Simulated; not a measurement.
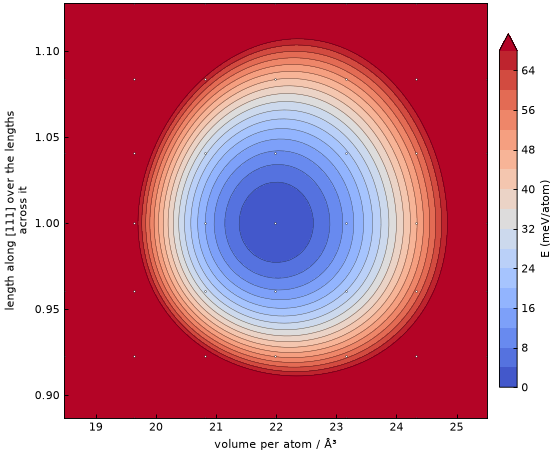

GaAs (F-43m, No. 216; 2 atoms in the cell). The energy is mapped over volume and the cell's shape. First axis: volume per atom. Second axis: length along [111] over the lengths across it, relative to the cubic cell. Nothing is relaxed (fractional coordinates fixed). The scan uses a 7 × 7 grid. Points are written as (first, second). Energies are in meV/atom, from the lowest grid point. The band gap closes in part of the range. These are results of DFT LDA, scalar-relativistic, plane waves, PAW, not measurements. Settings: cutoff 420 eV, k-mesh 12×12×12, gaussian smearing 0.05 eV, no spin polarisation.

The picture shows filled contours, dots at the grid points, one colour for all values above the top of the scale. Between grid points the surface is interpolated.

Estimate the position of the minimum and the force constants in these coordinates.

Answer. The interpolated minimum is at volume per atom ≈ 21.98 Å³, the second coordinate ≈ 1.000. The curvatures there are about 0.042 eV/(Å³)² and 29 eV, with a cross term of about 0 eV/Å³ (per cell of 2 atoms). Round the minimum the two coordinates are nearly uncoupled.

PAW datasets: the set soft_1.

The run behind this (2 atoms in its input) needed 23 min of wall time on one thread of Arm Neoverse N1. Launch command: `dft run input.yaml --threads 1 --pin off --max-ram 2048MiB --backend cpu --events-out ev --progress --plain --runs-dir out`. The host was shared, and the program was a development build.
